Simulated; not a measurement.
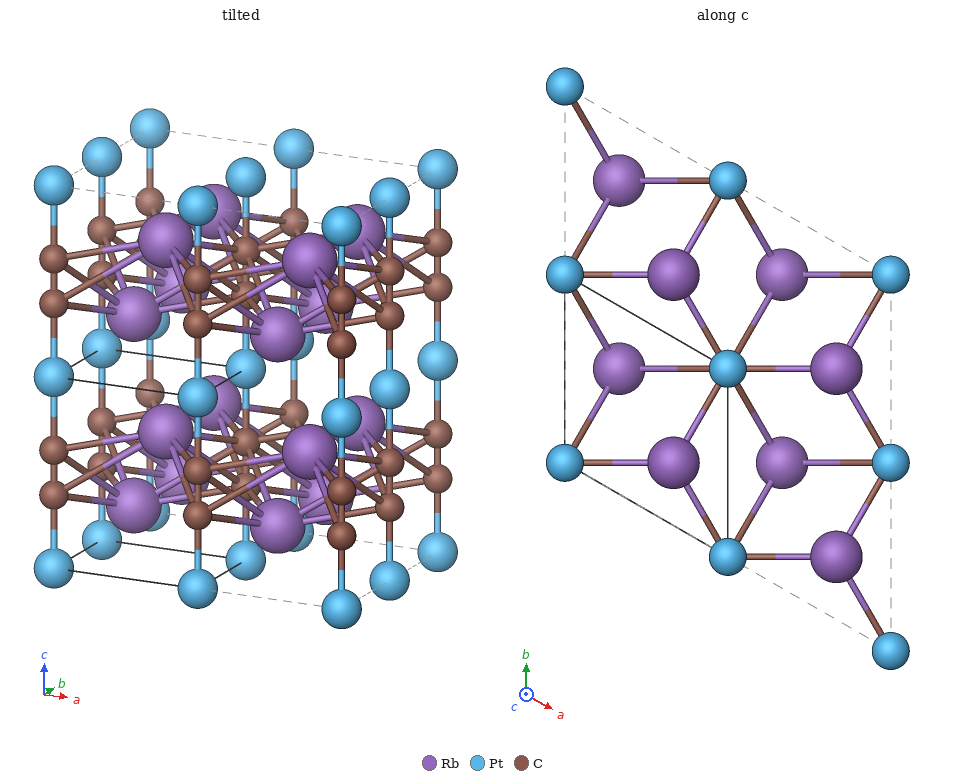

Ball-and-stick model, viewed slightly off an axis and along the c axis. One conventional unit cell is drawn solid; the view covers 2×2×2 cells.

- The material is Rb2PtC2.
- Its lattice is primitive hexagonal, its space group P-3m1 (No. 164).
- The cell has 5 atoms, namely 2 Rb, 1 Pt, 2 C.

The structure comes from a structure listed in the Materials Project. The cell was then strained or its atoms displaced on purpose. It went into a calculation with the program.

At this level of theory the run's own cell isn't at rest (stretched, at -6 GPa), so its distances can differ from those at equilibrium, the more so the softer the solid.

Time and hardware: the r2SCAN single point behind this took 3.4 s of wall time on 4 threads of Intel Xeon 6975P-C (Granite Rapids). Shared host; development build.
